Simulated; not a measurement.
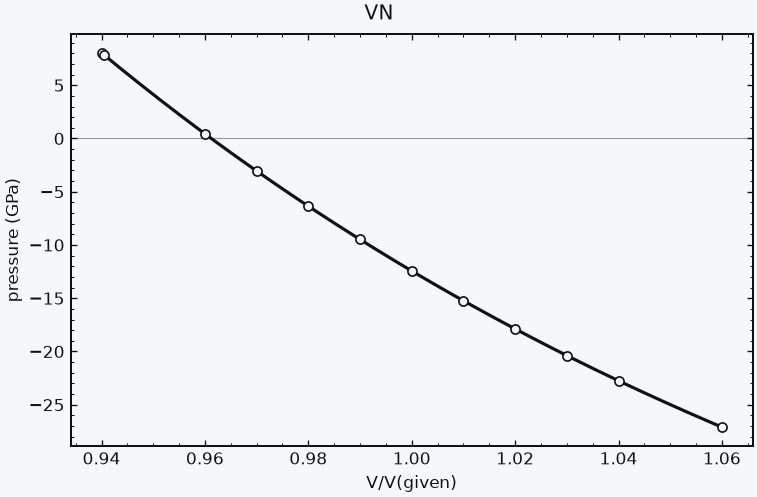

Plotted: pressure against V/V(given) for VN, space group Fm-3m (No. 225).

The given structure:
```yaml
crystal:
  lattice:
    - [0.00000, 2.06400, 2.06400]
    - [2.06400, 0.00000, 2.06400]
    - [2.06400, 2.06400, 0.00000]
  atoms:
    - { symbol: V, position: [0.00000, 0.00000, 0.00000] }
    - { symbol: N, position: [0.50000, 0.50000, 0.50000] }
```

Computed with an electronic-structure code: periodic Kohn-Sham DFT of a crystal at fixed atoms, scaled to the stated factor times the given cell; pressure positive in compression. Level: PBEsol, collinear spin. The state reached is without moments.

| setting | value |
| --- | --- |
| method | frozen-core PAW |
| relativity | scalar |
| k mesh | 14×14×14 |
| occupations | Fermi–Dirac |
| smearing width | 0.08 eV |
| wave cutoff | 420 eV |
| PAW set | soft_2 |

V(given) is 8.79 Å³/atom.

Tabulate the plotted points.

```
V/V(given)  pressure (GPa)
    0.9400             8.0
    0.9405             7.8
    0.9600             0.4
    0.9700            -3.1
    0.9800            -6.4
    0.9900            -9.5
    1.0000           -12.4
    1.0100           -15.2
    1.0200           -17.9
    1.0300           -20.4
    1.0400           -22.7
    1.0600           -27.1
```

Keep in mind: PAW files made with PBE.

Cost: 12 timed runs behind this (inputs of 2 atoms) took 3.2 to 11 s of wall time each (median 6.6 s), on one thread of various Arm Neoverse and Intel Xeon processors. Launch command: `dft run input.yaml --threads 1 --pin off --max-ram 3072MiB --backend cpu --events-out ev --progress --plain --runs-dir out`. The hosts were shared, so the times are rough. The program was a development build.
